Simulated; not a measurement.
# MoSe2: band structure with revPBE

Aim: the band structure of MoSe2 with revPBE.

All numbers are computed with an electronic-structure code; they aren't measurements. Logs are shortened: lines on timing, memory, paths and dates and some standing lists are left out, and cuts for length are marked.

## Step 1: The slab as given

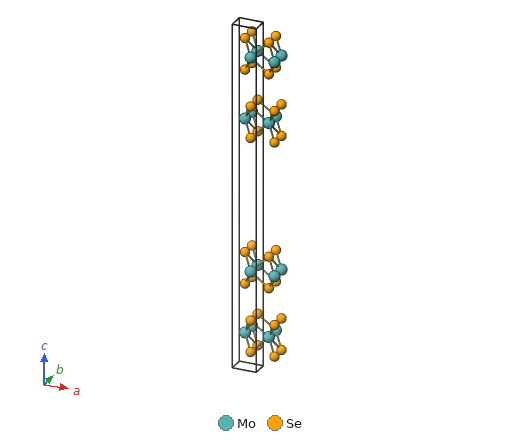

The structure, seen slightly off an axis (molybdenum teal, selenium orange).

## Step 2: Band structure, revPBE

Contents of input.yaml:

```yaml
crystal:
  lattice:
    - [3.3211509288, 0.0, 0.0]
    - [-1.6605754644, 2.8762010742, 0.0]
    - [0.0, 0.0, 36.0444960177]
  atoms:
    - { symbol: Mo, position: [0.3333333333, 0.6666666667, 0.09443561] }
    - { symbol: Mo, position: [0.3333333333, 0.6666666667, 0.71745769] }
    - { symbol: Mo, position: [0.6666666667, 0.3333333333, 0.28254231] }
    - { symbol: Mo, position: [0.6666666667, 0.3333333333, 0.90556439] }
    - { symbol: Se, position: [0.6666666667, 0.3333333333, 0.04853547] }
    - { symbol: Se, position: [0.6666666667, 0.3333333333, 0.67161691] }
    - { symbol: Se, position: [0.3333333333, 0.6666666667, 0.2366364] }
    - { symbol: Se, position: [0.3333333333, 0.6666666667, 0.85966561] }
    - { symbol: Se, position: [0.6666666667, 0.3333333333, 0.14033439] }
    - { symbol: Se, position: [0.6666666667, 0.3333333333, 0.7633636] }
    - { symbol: Se, position: [0.3333333333, 0.6666666667, 0.32838309] }
    - { symbol: Se, position: [0.3333333333, 0.6666666667, 0.95146453] }
hamiltonian:
  xc: revpbe
  pseudopotentials: { kind: paw }
kpoints:
  mp_grid: { grid: [9, 9, 1] }
  band_path:
    path:
      - [[0.0, 0.0, 0.0], [0.5, 0.0, 0.0], [0.3333333333, 0.3333333333, 0.0], [0.0, 0.0, 0.0], [0.0, 0.0, 0.5], [0.5, 0.0, 0.5], [0.3333333333, 0.3333333333, 0.5], [0.0, 0.0, 0.5]]
      - [[0.5, 0.0, 0.5], [0.5, 0.0, 0.0]]
      - [[0.3333333333, 0.3333333333, 0.0], [0.3333333333, 0.3333333333, 0.5]]
    npoints: 10
scf:
  occupations: { method: fermi_dirac, width: 0.05 }
  n_extra_bands: 30
output:
  forces: true
  stress: true
  eigenvalues: true
  fatbands: false
```

Potentials or basis: built-in PAW.

Started as:

```bash
$ dft run input.yaml --threads 4 --pin off --max-ram 11264MiB --backend cpu --events-out ev --progress --plain --runs-dir out
```

Standard output:

```text
Warning: RAYON_NUM_THREADS=4 ignored (pool sized by the plan → 4); use --threads N
scf.n_extra_bands = 30 over 92 filled bands (N_el = 184.0): the run solves 122 bands
Engine: dft, aarch64-unknown-linux-gnu
Pseudopotentials: kind: paw
Pseudopotential: Mo, paw, valence charge 14, recommended cutoff 420 eV (normal), Mo.paw
Pseudopotential: Se, paw, valence charge 16, recommended cutoff 420 eV (normal), Se.paw
Functional definition: revPBE
  parameter kappa = 1.245
  parameter beta = 0.06672455060314922
  exchange = pbe_x(kappa = kappa, mu = beta*pi^2/3)
  correlation = pbe_c(beta = beta)
Crystal: 12 atoms, lattice volume = 344.308 Å³
Basis set: ecut = 420 eV, 6841 PW (Γ), exchange–correlation on 48×48×486 points (8 copies of the dense FFT grid, shifted against one another)
Bands: 122, of which v1, the nominal top of the filled ones, is band 92 counted from 1 (91 counted from 0)
Symmetry: 12 space group operations
Space group: P-3m1 (ITA 164), of the structure as read, at distance tolerance 7.0e-5 Å
k-points: 12 of 81
Non-local potential: Mo, projectors of the file, l = 0: 3, l = 1: 2, l = 2: 2, l = 3: 1
Non-local potential: Se, projectors of the file, l = 0: 2, l = 1: 2, l = 2: 3, l = 3: 1
PAW form: soft (Blöchl's): semilocal exchange-correlation on the pseudo side does not see the compensation charge
PAW frozen core: Mo, regenerated for the run's functional, and the local potential with it (the file was generated under x = pbe(κ = 0.804, μ = 0.2195149727645171), c = pbe(β = 0.06672455060314922))
PAW frozen core: Se, regenerated for the run's functional, and the local potential with it (the file was generated under x = pbe(κ = 0.804, μ = 0.2195149727645171), c = pbe(β = 0.06672455060314922))
PAW one-centre angular grid: Mo, 590 points (default); XC on 64 Gauss nodes
PAW one-centre angular grid: Se, 590 points (default); XC on 64 Gauss nodes
Initial density: superposition of atomic densities (neutral atoms: chi_scale 0, normalization atom), corrected by the library's trained network
Initial wavefunctions: pseudopotential atomic-orbital guess
Functional: x = revpbe(κ = 1.245, μ = 0.2195149727645171), c = pbe(β = 0.06672455060314922)
SCF iter   1: F=—  HF=-63639.051882 eV  |F-HF|=—  |Δ(HF+E_count)|=         —  Δρ=4.38e-3  dr2=1.39e-1  ethr=1.77e-3  ⟨swp⟩=6.4  Hψ=5706  notcnv=0  defer=84
preconditioner: auto → Resta (q_TF=auto, 2.458 Å⁻¹)  ε∞=3.9  [insulator: Δε(μ)=1.065 eV  Ē_g=10.031 eV  σ=0.050 eV  W_gap=1.00  n_scr=106 (ndim 8)  ℏωp=17.0 eV  f_vac=0.296  D(μ)=0.00/eV (n_scr^D=0)  ε∞_Penn≈3.9  vacuum switching on, ρ_ref=7.3e-3 e/Å³]
SCF iter   2: F=—  HF=-63639.064118 eV  |F-HF|=—  |Δ(HF+E_count)|=   1.22e-2  Δρ=2.81e-3  dr2=7.05e-2  ethr=7.56e-5  ⟨swp⟩=2.1  Hψ=2271  notcnv=0  defer=209
SCF iter   3: F=—  HF=-63639.062943 eV  |F-HF|=—  |Δ(HF+E_count)|=   1.17e-3  Δρ=1.87e-3  dr2=5.33e-3  ethr=3.83e-5  ⟨swp⟩=2.0  Hψ=1569  notcnv=0  defer=209
SCF iter   4: F=—  HF=-63639.070287 eV  |F-HF|=—  |Δ(HF+E_count)|=   7.34e-3  Δρ=3.11e-4  dr2=5.15e-4  ethr=2.90e-6  ⟨swp⟩=2.0  Hψ=1679  notcnv=0  defer=209
SCF iter   5: F=—  HF=-63639.070553 eV  |F-HF|=—  |Δ(HF+E_count)|=   2.66e-4  Δρ=1.44e-4  dr2=2.61e-4  ethr=2.80e-7  ⟨swp⟩=3.0  Hψ=2314  notcnv=0  defer=209
SCF iter   6: F=—  HF=-63639.070569 eV  |F-HF|=—  |Δ(HF+E_count)|=   1.58e-5  Δρ=6.90e-5  dr2=3.32e-5  ethr=1.42e-7  ⟨swp⟩=2.0  Hψ=1542  notcnv=0  defer=209
SCF iter   7: F=—  HF=-63639.070644 eV  |F-HF|=—  |Δ(HF+E_count)|=   7.51e-5  Δρ=2.66e-5  dr2=4.86e-6  ethr=1.81e-8  ⟨swp⟩=2.1  Hψ=1774  notcnv=0  defer=211
SCF iter   8: F=—  HF=-63639.070652 eV  |F-HF|=—  |Δ(HF+E_count)|=   7.72e-6  Δρ=1.23e-5  dr2=1.45e-6  ethr=2.64e-9  ⟨swp⟩=2.2  Hψ=1712  notcnv=0  defer=211
SCF iter   9: F=—  HF=-63639.070652 eV  |F-HF|=—  |Δ(HF+E_count)|=   2.12e-7  Δρ=4.50e-6  dr2=1.17e-7  ethr=7.87e-10  ⟨swp⟩=2.0  Hψ=1618  notcnv=0  defer=211
SCF iter  10: F=-63639.070652 eV  HF=-63639.070652 eV  |F-HF|=3.51e-8  |Δ(HF+E_count)|=   1.60e-7  Δρ=1.54e-6  dr2=7.09e-9  ethr=5.43e-11  ⟨swp⟩=13.5  Hψ=7503  notcnv=0
SCF 1 converged in 10 iterations: F = -63639.070652 eV  dr2 = 7.09e-9
NSCF: frozen V_eff on 93 k-points
SCF converged after 10 iterations
Free energy (F): -63639.070652 eV
Harris-Foulkes:  -63639.070652 eV  (|F-HF|=3.51e-8)
Internal energy: -63639.070651 eV  (E = F + TS)
E sigma→0 (E₀):  -63639.070651 eV
Entropy (-TS):   -0.000001 eV (-0.000 meV/atom)
Fermi energy:    7.735046 eV
--- Per-component energies (eV) ---
  E_band       = -4186.033890
  E_kinetic    = 2714.874767
  E_local      = -153400.921539  (includes V_loc(G=0)·N_el)
  E_nonlocal   = -4204.208353
  E_hartree    = 75610.212580
  E_xc         = -1571.732265
  E_vxc        = -1704.537357  (∫ρ·V_xc dr)
  E_paw        = -28146.664340  (= ΣΔE_a)
  E_vpaw       = 1188.346674  (= ΣTr[D̂ρ^β])
  E_aug_tail   = -0.004468  (compensation charges beyond the density's cutoff)
  E_ewald      = 45361.214757
  E_core_change = -1.841789  (= ΣΔE_core)
  E_smearing   = -0.000001  (= −TS)
  E_closure    = -0.000000  (closes the sum)
  Σ components = -63639.070652   (vs F -63639.070652, Δ=0.00e0)
--- Forces (eV/Å), atoms counted from 1 ---
  atom   1  Mo     0.00000000     0.00000000    -0.00191643
  atom   2  Mo     0.00000000     0.00000000     0.00831285
  atom   3  Mo    -0.00000000    -0.00000000    -0.00831285
  atom   4  Mo     0.00000000     0.00000000     0.00191643
  atom   5  Se    -0.00000000    -0.00000000    -0.26684980
  atom   6  Se    -0.00000000    -0.00000000    -0.39087594
  atom   7  Se    -0.00000000     0.00000000    -0.26330312
  atom   8  Se    -0.00000000     0.00000000    -0.26331688
  atom   9  Se     0.00000000    -0.00000000     0.26331688
  atom  10  Se     0.00000000    -0.00000000     0.26330312
  atom  11  Se     0.00000000     0.00000000     0.39087594
  atom  12  Se     0.00000000     0.00000000     0.26684980
  max |Σ_I F_I| component: 3.89e-16 eV/Å
--- Stress (GPa, compression-positive) ---
        1.794807       0.000000      -0.000000
        0.000000       1.794807      -0.000000
       -0.000000      -0.000000       2.935892
  P = ⅓ Tr σ = 2.1752 GPa (21.752 kbar)
--- Band table (eV; the first three rows and the last of 12) ---
  k-point 0: bands = ["-53.8728", "-53.8728", "-53.8706", "-53.8706", "-40.3995", "-40.3995", "-40.3995", "-40.3995", "-40.3989", "-40.3989", "-40.3989", "-40.3989", "-40.3966", "-40.3966", "-40.3966", "-40.3966", "-40.3919", "-40.3919", "-40.3919", "-40.3919", "-40.3586", "-40.3586", "-40.3586", "-40.3586", "-40.3574", "-40.3574", "-40.3573", "-40.3573", "-40.3556", "-40.3556", "-40.3556", "-40.3556", "-40.3482", "-40.3482", "-40.3482", "-40.3482", "-40.3425", "-40.3425", "-40.3401", "-40.3400", "-40.3391", "-40.3391", "-40.3305", "-40.3305", "-28.0135", "-28.0135", "-28.0112", "-28.0112", "-27.8584", "-27.8584", "-27.8584", "-27.8584", "-27.8564", "-27.8564", "-27.8564", "-27.8564", "-7.2826", "-7.2480", "-7.2012", "-7.1671", "-6.2759", "-6.2159", "-6.1453", "-6.0989", "1.2633", "1.4247", "1.6511", "1.8371", "4.5439", "4.7642", "4.7642", "4.7659", "4.7659", "4.7683", "4.7683", "4.7703", "4.7703", "4.9158", "5.4228", "5.7484", "5.7484", "5.7543", "5.7543", "5.7615", "5.7615", "5.7662", "5.7662", "5.9156", "6.5439", "6.8373", "7.0724", "7.1946", "9.7791", "9.7791", "9.7885", "9.7885", "9.8019", "9.8019", "9.8086", "9.8086", "10.0154", "10.0154", "10.0450", "10.0450", "10.0764", "10.0764", "10.0946", "10.0946", "11.5619", "11.8595", "12.5073", "12.7730", "12.8026", "12.9960", "13.7373", "15.1346", "15.2326", "15.3773", "15.4218", "15.4224", "15.4794", "15.8468"]
  k-point 1: bands = ["-53.8704", "-53.8704", "-53.8681", "-53.8681", "-40.3994", "-40.3994", "-40.3990", "-40.3990", "-40.3989", "-40.3989", "-40.3984", "-40.3984", "-40.3966", "-40.3966", "-40.3961", "-40.3961", "-40.3919", "-40.3919", "-40.3914", "-40.3914", "-40.3587", "-40.3587", "-40.3586", "-40.3586", "-40.3576", "-40.3576", "-40.3574", "-40.3574", "-40.3557", "-40.3557", "-40.3557", "-40.3557", "-40.3484", "-40.3484", "-40.3483", "-40.3483", "-40.3423", "-40.3423", "-40.3399", "-40.3398", "-40.3389", "-40.3389", "-40.3303", "-40.3303", "-28.0072", "-28.0072", "-28.0050", "-28.0050", "-27.8871", "-27.8871", "-27.8851", "-27.8851", "-27.8649", "-27.8649", "-27.8629", "-27.8629", "-7.1192", "-7.0852", "-7.0391", "-7.0055", "-6.1845", "-6.1270", "-6.0598", "-6.0158", "1.4611", "1.6198", "1.8445", "2.0312", "4.2559", "4.3490", "4.3534", "4.3600", "4.3640", "4.5334", "4.8273", "4.9255", "4.9286", "4.9328", "4.9361", "5.0018", "5.4862", "5.4934", "5.5024", "5.5083", "5.8192", "5.8846", "6.0392", "6.2941", "6.5325", "6.7725", "6.9190", "6.9870", "9.3962", "9.4023", "9.4033", "9.4373", "9.4374", "9.5258", "9.5795", "9.6188", "9.7593", "9.7890", "9.8301", "9.8599", "10.0146", "10.0385", "10.0595", "10.0700", "11.8364", "12.1802", "13.2847", "13.5199", "13.5464", "13.7780", "14.0864", "15.3537", "15.4739", "15.8565", "15.9955", "16.2219", "16.3122", "16.4391"]
  k-point 2: bands = ["-53.8642", "-53.8642", "-53.8619", "-53.8619", "-40.3993", "-40.3993", "-40.3988", "-40.3988", "-40.3978", "-40.3978", "-40.3973", "-40.3973", "-40.3965", "-40.3965", "-40.3950", "-40.3950", "-40.3918", "-40.3918", "-40.3903", "-40.3903", "-40.3589", "-40.3588", "-40.3588", "-40.3588", "-40.3581", "-40.3581", "-40.3576", "-40.3575", "-40.3560", "-40.3560", "-40.3558", "-40.3558", "-40.3487", "-40.3487", "-40.3484", "-40.3484", "-40.3418", "-40.3417", "-40.3393", "-40.3392", "-40.3383", "-40.3383", "-40.3297", "-40.3297", "-27.9913", "-27.9913", "-27.9890", "-27.9890", "-27.9592", "-27.9591", "-27.9572", "-27.9572", "-27.8814", "-27.8814", "-27.8794", "-27.8794", "-6.6702", "-6.6385", "-6.5952", "-6.5637", "-5.9341", "-5.8840", "-5.8268", "-5.7901", "1.9265", "2.0674", "2.2713", "2.4442", "3.4476", "3.4613", "3.4853", "3.5207", "3.6486", "3.8149", "3.9622", "4.0395", "4.9453", "4.9544", "4.9662", "4.9743", "5.3495", "5.3575", "5.3675", "5.3743", "5.5557", "5.6693", "5.8507", "6.0364", "6.2796", "6.3391", "6.3718", "6.3819", "8.6947", "8.8141", "8.9782", "9.1528", "9.2682", "9.2974", "9.3022", "9.3457", "9.3753", "9.4683", "9.6165", "9.7194", "10.4432", "10.4841", "10.5306", "10.5600", "12.4851", "12.8108", "14.0532", "14.3051", "14.4339", "14.8199", "14.9732", "15.7445", "15.7599", "15.8214", "15.9569", "16.0193", "16.0793", "16.2302"]
  k-point 11: bands = ["-53.8493", "-53.8493", "-53.8470", "-53.8470", "-40.3976", "-40.3976", "-40.3970", "-40.3970", "-40.3964", "-40.3964", "-40.3964", "-40.3964", "-40.3945", "-40.3945", "-40.3941", "-40.3941", "-40.3896", "-40.3896", "-40.3894", "-40.3894", "-40.3601", "-40.3600", "-40.3592", "-40.3592", "-40.3585", "-40.3584", "-40.3579", "-40.3579", "-40.3569", "-40.3569", "-40.3562", "-40.3562", "-40.3494", "-40.3494", "-40.3488", "-40.3488", "-40.3405", "-40.3405", "-40.3379", "-40.3379", "-40.3370", "-40.3370", "-40.3284", "-40.3284", "-28.0417", "-28.0417", "-28.0399", "-28.0399", "-28.0095", "-28.0095", "-28.0075", "-28.0075", "-27.9529", "-27.9529", "-27.9506", "-27.9506", "-5.2595", "-5.2595", "-5.2537", "-5.2537", "-5.1341", "-5.1341", "-5.1265", "-5.1265", "1.9084", "1.9340", "1.9678", "1.9923", "2.4481", "2.4481", "2.4652", "2.4652", "2.9457", "2.9881", "3.0389", "3.0731", "3.4705", "3.4705", "3.5305", "3.5305", "4.0199", "4.0199", "4.0989", "4.0989", "4.8731", "4.8731", "4.9080", "4.9080", "6.9112", "6.9380", "6.9735", "6.9996", "8.3854", "8.3854", "8.3868", "8.3868", "9.3448", "9.5038", "9.7138", "9.8783", "10.0078", "10.0078", "10.0304", "10.0304", "11.2741", "11.2741", "11.3164", "11.3164", "13.0546", "13.3558", "13.7574", "13.9412", "13.9412", "14.0760", "14.0760", "14.1066", "15.9431", "15.9431", "16.2937", "16.2937", "16.9752", "17.0943"]
```

It took 44 s on 4 threads of Arm Neoverse V2, shared host; peak memory 2.3 GiB.

What came out:

* Free energy: -63639.0707 eV
* Largest force: 0.391 eV/Å
* Band gap on the k mesh: 1.19 eV, indirect (least direct gap 1.39 eV)
* Band gap along the path: 1.19 eV, indirect (least direct gap 1.39 eV)

Forces on the atoms (eV/Å):
```
Mo   0.000  0.000 -0.002
Mo   0.000  0.000  0.008
Mo   0.000  0.000 -0.008
Mo   0.000  0.000  0.002
Se   0.000  0.000 -0.267
Se   0.000  0.000 -0.391
Se   0.000  0.000 -0.263
Se   0.000  0.000 -0.263
Se   0.000  0.000  0.263
Se   0.000  0.000  0.263
Se   0.000  0.000  0.391
Se   0.000  0.000  0.267
```

Levels at the corners of the path, in eV from the valence-band top:
| point | band 90 | band 91 | band 92 | band 93 | band 94 | band 95 |
| --- | --- | --- | --- | --- | --- | --- |
| Γ | -0.36 | -0.12 | 0.00 | 2.58 | 2.58 | 2.59 |
| M | -0.92 | -0.91 | -0.91 | 1.61 | 1.62 | 1.63 |
| K | -0.26 | -0.22 | -0.20 | 1.19 | 1.19 | 1.19 |
| Γ | -0.36 | -0.12 | 0.00 | 2.58 | 2.58 | 2.59 |
| A | -0.36 | -0.12 | 0.00 | 2.58 | 2.58 | 2.59 |
| L | -0.92 | -0.91 | -0.91 | 1.61 | 1.62 | 1.63 |
| H | -0.26 | -0.22 | -0.20 | 1.19 | 1.19 | 1.19 |
| A | -0.36 | -0.12 | 0.00 | 2.58 | 2.58 | 2.59 |
| L | -0.92 | -0.91 | -0.91 | 1.61 | 1.62 | 1.63 |
| M | -0.92 | -0.91 | -0.91 | 1.61 | 1.62 | 1.63 |
| K | -0.26 | -0.22 | -0.20 | 1.19 | 1.19 | 1.19 |
| H | -0.26 | -0.22 | -0.20 | 1.19 | 1.19 | 1.19 |

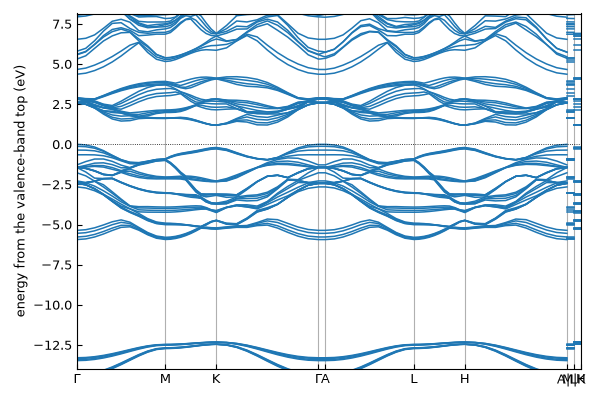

Bands along the path. Deeper bands lie below the picture.

Caveat: the PAW data sets come from PBE, with cores solved anew for the run's functional, which leaves a small shift of forces and pressure. As with any semilocal functional, this revPBE gap is likely too small.
